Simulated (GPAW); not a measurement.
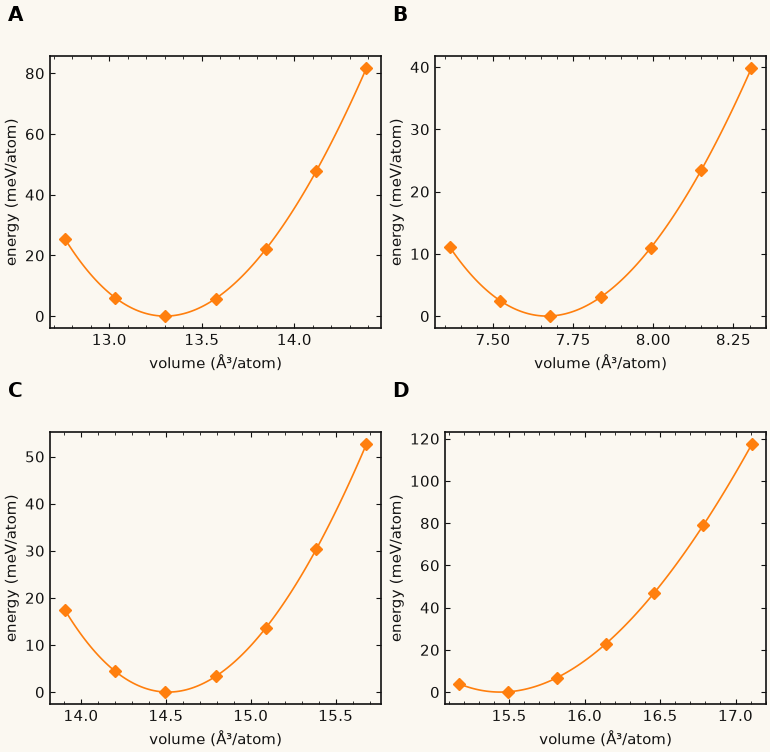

Each panel shows the energy against volume for one of these solids: CO₂, I-42d (No. 122); HfN, F-43m (No. 216); NbRu, Pm-3m (No. 221); Ru, P6_3/mmc (No. 194).

Computed with GPAW 26.7.0: PAW DFT in plane waves, on a grid or in atomic orbitals, no spin polarisation; energies at scaled volumes of the given cell, shape and fractions fixed, counted from the fit's minimum, third-order Birch-Murnaghan fit. Level: PBEsol.

Which panel belongs to which solid?

Answer. A is Ru (energy from 0.01 meV/atom to 81.66 meV/atom, V0 13.3 Å³/atom, B0 342 GPa); B is CO₂ (energy from 0.02 meV/atom to 39.80 meV/atom, V0 7.668 Å³/atom, B0 276 GPa); C is HfN (energy from 0.03 meV/atom to 52.60 meV/atom, V0 14.51 Å³/atom, B0 204 GPa); D is NbRu (energy from 0 meV/atom to 117 meV/atom, V0 15.44 Å³/atom, B0 250 GPa).

For CO₂, limits of the calculation: the atomic fractions, and in a volume scan the shape, are frozen while scaling, which makes layered, chain and framework solids too stiff.

For Ru, limits of the calculation: the atomic fractions, and in a volume scan the shape, are frozen while scaling, which makes layered, chain and framework solids too stiff.

Time and hardware: 4 timed runs behind this (PBEsol equation of state; inputs of 2 to 6 atoms) took 2.3 to 4.3 min of wall time each, on 1 to 4 threads or MPI ranks of Arm Neoverse V1 or Arm Neoverse V2. The hosts were shared with other jobs.
